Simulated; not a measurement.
**Fe3Co: a failed or faulty run and its cure**

System: Fe3Co (P4/mmm, 4 atoms in the cell).
Method of the first run: DFT r2SCAN, scalar-relativistic, plane waves, PAW, spin-polarised.

The structure derives from a Materials Project entry. The run did not end well. Text and figures count atoms from 1; the logs count them from 0 in places.

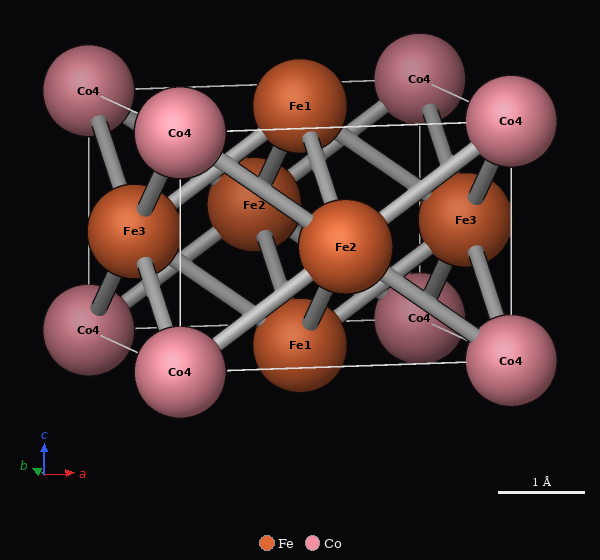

Fig. 1: The structure (ball-and-stick view of the cell of the calculation, seen slightly off an axis; atoms are numbered from 1 in the order of the input). An atom can appear more than once, as a periodic image. Near neighbours in the periodic cell (some may lie outside the picture): Fe has 8 Fe at 2.46 Å; Fe has 4 Co at 2.46 Å and 4 Fe at 2.46 Å; Co has 8 Fe at 2.46 Å.

## Input, the first run
```yaml
crystal:
  lattice:
    - [4.023579445, 0.0, 0.0]
    - [0.0, 4.023579445, 0.0]
    - [0.0, 0.0, 2.82770517]
  atoms:
    - { symbol: Fe, position: [0.5, 0.5, 0.0], spin: 2.96 }
    - { symbol: Fe, position: [0.5, 0.0, 0.5], spin: 3.16 }
    - { symbol: Fe, position: [0.0, 0.5, 0.5], spin: 3.16 }
    - { symbol: Co, position: [0.0, 0.0, 0.0], spin: 2.11 }
basis:
  ecutwfc: 500
kpoints:
  mp_grid: { grid: [10, 10, 14] }
hamiltonian:
  xc: r2scan
scf:
  occupations: { method: gaussian, width: 0.1 }
  max_iter: 2
output:
  forces: true
  stress: true
  eigenvalues: true
  populations: true
magnetization:
  spin_polarized: true
```

Command:
```bash
dft run input.yaml --threads 1 --pin off --max-ram 2560MiB --backend cpu --events-out ev --progress --plain --runs-dir out
```

Hardware: 1 thread of Intel Xeon @ 2.50GHz (Skylake/Cascade Lake), 189 GiB of memory available, shared host.

## Output, shortened to warnings, some set-up lines, iterations and results (the first run)
```
Error: did not converge after 2 iterations: onsite_residual = 4.53e-1 (threshold 1.00e-7), under the density mixer `broyden`, which `scf.mixing.algorithm: auto` chose by the deck's other keys (type `scf.mixing.algorithm: broyden` to keep it); raise `scf.max_iter`, which need not help a stalled SCF, or adjust the mixing (`scf.mixing`) or, under a smearing, its width (`scf.occupations.width`, in …
Basis set: ecut = 500 eV, 1163 PW (Γ), exchange–correlation on 120×120×96 points (64 copies of the dense FFT grid, shifted against one another)
Symmetry: 16 space group operations
k-points: 168 of 1400
Initial density: superposition of atomic densities (chi_scale 0.1, normalization cell)
[...]
SCF iter   1: F=—  HF=-18588.310019 eV  |F-HF|=—  |Δ(HF+E_count)|=         —  Δρ=9.08e-2 (↑3.39e-2 ↓9.08e-2)  dr2=4.25e0  dr2_τ=2.69e-2  dr2_m=4.82e-1  M=10.395 μB …
SCF iter   2: F=—  HF=-18587.822296 eV  |F-HF|=—  |Δ(HF+E_count)|=   4.88e-1  Δρ=2.78e-2 (↑1.25e-2 ↓2.78e-2)  dr2=3.07e-1  dr2_τ=2.38e-2  dr2_m=8.87e-2  M=10.150 μB …
Error: did not converge after 2 iterations: onsite_residual = 4.53e-1 (threshold 1.00e-7), under the density mixer `broyden`, which `scf.mixing.algorithm: auto` chose by the deck's other keys (type `scf.mixing.algorithm: broyden` to keep it); raise `scf.max_iter`, which need not help a stalled SCF, …
```

> What should be changed in this input?

The run did not converge: “did not converge after 2 iterations: onsite_residual = 4.53e-1 (threshold 1.00e-7), under the density mixer `broyden`, which `scf.mixing.algorithm: auto` chose by the deck's other keys (type `scf.mixing.algorithm: broyden` to keep it) …” Its last values aren't those of a finished run. The electronic state found may not be the lowest one.

A run of the same system that converges differs from this input as follows (lines with − go, lines with + come):
```diff
-  mp_grid: { grid: [10, 10, 14] }
+  mp_grid: { grid: [1, 1, 1] }
-  max_iter: 2
```

## Output, shortened to warnings, some set-up lines, iterations and results (the second run)
```
Basis set: ecut = 500 eV, 1163 PW (Γ), exchange–correlation on 120×120×96 points (64 copies of the dense FFT grid, shifted against one another)
Symmetry: 16 space group operations
k-points: 1
Initial density: superposition of atomic densities (chi_scale 0.1, normalization cell)
[...]
SCF iter   1: F=—  HF=-18587.877245 eV  |F-HF|=—  |Δ(HF+E_count)|=         —  Δρ=1.43e-1 (↑4.92e-2 ↓1.43e-1)  dr2=3.27e0  dr2_τ=4.45e-2  dr2_m=3.72e0  M=12.611 μB ∫|m|=12.780 …
SCF iter   2: F=—  HF=-18588.072494 eV  |F-HF|=—  |Δ(HF+E_count)|=   1.95e-1  Δρ=4.66e-2 (↑1.71e-2 ↓4.66e-2)  dr2=8.50e-1  dr2_τ=2.74e-2  dr2_m=2.67e-1  M=13.000 μB …
SCF iter   3: F=—  HF=-18588.771781 eV  |F-HF|=—  |Δ(HF+E_count)|=   6.99e-1  Δρ=1.61e-2 (↑1.61e-2 ↓1.29e-2)  dr2=2.25e-1  dr2_τ=3.04e-3  dr2_m=1.57e-2  M=13.000 μB …
SCF iter   4: F=—  HF=-18589.738033 eV  |F-HF|=—  |Δ(HF+E_count)|=         —  Δρ=1.21e-2 (↑9.36e-3 ↓1.21e-2)  dr2=1.22e-1  dr2_τ=1.29e-3  dr2_m=8.45e-3  M=13.000 μB …
SCF iter   5: F=—  HF=-18589.891645 eV  |F-HF|=—  |Δ(HF+E_count)|=   1.54e-1  Δρ=8.32e-3 (↑7.49e-3 ↓8.32e-3)  dr2=7.86e-2  dr2_τ=8.34e-4  dr2_m=6.59e-4  M=13.000 μB …
[... 19 lines ...]
SCF iter  25: F=—  HF=-18590.137788 eV  |F-HF|=—  |Δ(HF+E_count)|=   2.84e-7  Δρ=2.54e-5 (↑1.96e-5 ↓2.54e-5)  dr2=2.82e-7  dr2_τ=7.73e-9  dr2_m=2.19e-8  M=13.000 μB …
SCF iter  26: F=—  HF=-18590.137789 eV  |F-HF|=—  |Δ(HF+E_count)|=   2.08e-7  Δρ=1.38e-5 (↑1.24e-5 ↓1.38e-5)  dr2=9.12e-8  dr2_τ=2.15e-9  dr2_m=9.19e-10  M=13.000 μB …
SCF iter  27: F=—  HF=-18590.137789 eV  |F-HF|=—  |Δ(HF+E_count)|=   1.76e-7  Δρ=7.87e-6 (↑4.46e-6 ↓7.87e-6)  dr2=2.19e-8  dr2_τ=5.51e-10  dr2_m=5.10e-9  M=13.000 μB …
SCF iter  28: F=-18590.137789 eV  HF=-18590.137789 eV  |F-HF|=4.66e-8  |Δ(HF+E_count)|=   4.10e-8  Δρ=1.10e-5 (↑2.07e-6 ↓1.10e-5)  dr2=6.55e-8  dr2_τ=4.00e-10  dr2_m=1.03e-8  …
SCF 1 converged in 28 iterations: F = -18590.137789 eV  dr2 = 6.55e-8
this state was not tested for a lower state beside it, because the mixer in use, unlike msr1, does not test its closes by its own steps (another_mixer; see scf.mixing.algorithm and scf.lower_state_search)
SCF converged after 28 iterations
Magnetization: 13.0000 μB (39.0000 up, 26.0000 down)
Absolute magnetization: 13.4827 μB (∫|ρ↑−ρ↓|, with the PAW one-centre terms)
Spin contamination: 0.1097 ħ² per cell (⟨S²⟩ above its minimum at these occupations)
Per-site moments (μB) at R_I (Å): [(3.519134813234101, 1.014303615357774), (3.5365766905972595, 1.014303615357774), (3.536576690597254, 1.014303615357774), (2.509677672684231, 1.014303615357774)]
Free energy (F): -18590.137789 eV
Harris-Foulkes:  -18590.137789 eV  (|F-HF|=4.66e-8)
Internal energy: -18590.123949 eV  (E = F + TS)
E sigma→0 (E₀):  -18590.130869 eV
Entropy (-TS):   -0.013840 eV (-3.460 meV/atom)
Fermi energy:    18.447917 eV
--- Per-component energies (eV) ---
  E_band       = -1025.842513
  E_kinetic    = 1480.858758
  E_local      = -9093.062591  (includes V_loc(G=0)·N_el)
  E_nonlocal   = 1125.884148
  E_hartree    = 3800.604499
  E_xc         = -496.958355
  E_vxc        = -731.481862  (∫ρ·V_xc dr)
  E_paw        = -5655.738366  (= ΣΔE_a)
  E_vpaw       = -1458.884697  (= ΣTr[D̂ρ^β])
  E_aug_tail   = 0.000823  (compensation charges beyond the density's cutoff)
  E_vtau       = 49.636087  (kinetic-family band-sum trace: ∫τ·v_τ [+ j·A + Jᵃ·Aᵃ] dr)
  E_ewald      = -9750.549235
  E_core_change = -1.163631  (= ΣΔE_core)
  E_smearing   = -0.013840  (= −TS)
  E_closure    = -0.000000  (closes the sum)
  Σ components = -18590.137789   (vs F -18590.137789, Δ=0.00e0)
--- Forces (eV/Å), atoms counted from 1 ---
  atom   1  Fe     0.00000000     0.00000000     0.00000000
  atom   2  Fe     0.00000000     0.00000000     0.00000000
  atom   3  Fe     0.00000000     0.00000000     0.00000000
  atom   4  Co     0.00000000     0.00000000     0.00000000
  max |Σ_I F_I| component: 8.56e-24 eV/Å
--- Stress (GPa, compression-positive) ---
       54.701701       0.000000       0.000000
        0.000000      54.701701       0.000000
        0.000000       0.000000     -48.561470
  P = ⅓ Tr σ = 20.2806 GPa (202.806 kbar)
--- Löwdin populations: 4 sites ---
  site symbol       q [e]    m [muB]
     0     Fe     15.0009     3.5073
     1     Fe     14.9829     3.5291
     2     Fe     14.9829     3.5291
     3     Co     16.0097     2.4525
  spilling = 0.061900 (of n_electrons = 65.000000)
```

## The two runs side by side

```csv
quantity,the first run,the second run
outcome,not converged,converged
free energy per atom (eV),–,−4647.5344
gap on the mesh (eV),–,0.29
net moment of the cell (μB),–,13.00
absolute moment of the cell (μB),–,13.48
pressure (GPa),–,20.28
volume per atom (Å³),–,11.44
largest force (eV/Å),–,0.000
irreducible k-points,–,1
plane waves at Γ,–,1163
wall time (shared host),1.9 min,19 s
```

Notes on the second run: The electronic state found may not be the lowest one. The program warns: no lower state was ruled out. The mesh needn't hold the band edges, so the true gap of this method can differ. The k-point mesh may be coarse for a cell of this size, so the results may not be converged.
